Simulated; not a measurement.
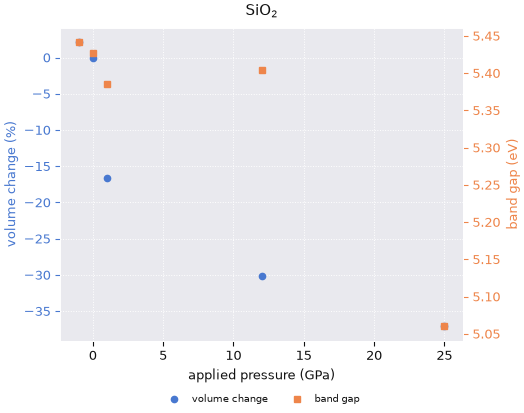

Plotted: volume change and band gap against applied pressure for SiO₂, space group Imma (No. 74).

Structure:
```
CELL_PARAMETERS angstrom
-2.61510 4.73790 4.43670
2.61510 -4.73790 4.43670
2.61510 4.73790 -4.43670
ATOMIC_POSITIONS crystal
Si 0.92760 0.84410 0.08350
Si 0.73940 0.15590 0.58350
Si 0.07240 0.15590 0.91650
Si 0.26060 0.84410 0.41650
O 0.12780 0.87780 0.25000
O 0.87220 0.12220 0.75000
O 0.79030 0.50000 0.79030
O 0.20970 0.00000 0.70970
O 0.20970 0.50000 0.20970
O 0.79030 0.00000 0.29030
O 0.00000 0.00000 0.00000
O 0.50000 0.00000 0.50000
```

Method: volume, enthalpy and cell of a crystal along a series of hydrostatic pressures at zero temperature, keeping its symmetry; changes are against the given cell; the k mesh follows the cell and the gap; plane waves with PAW datasets, Γ-centred k mesh. Level: LDA, no spin polarisation.

wave cutoff 420 eV; occupations Gaussian; k mesh at zero pressure 6×6×6; smearing width at zero pressure 0.02 eV.

The point at applied pressure 4 GPa is left out of the plot. What does the calculation give there?

```
applied pressure (GPa)  volume change (%)  band gap (eV)
                     4             -23.72          5.413
```

Time and hardware: 6 timed runs behind this (inputs of 12 atoms) took 54 s to 3.4 min of wall time each (median 64 s), on 2 threads of Arm Neoverse V2 or Intel Xeon Platinum 8559C (Emerald Rapids). Of these: LDA cell relaxation, 1.8 min. The hosts were shared, and the program was a development build.
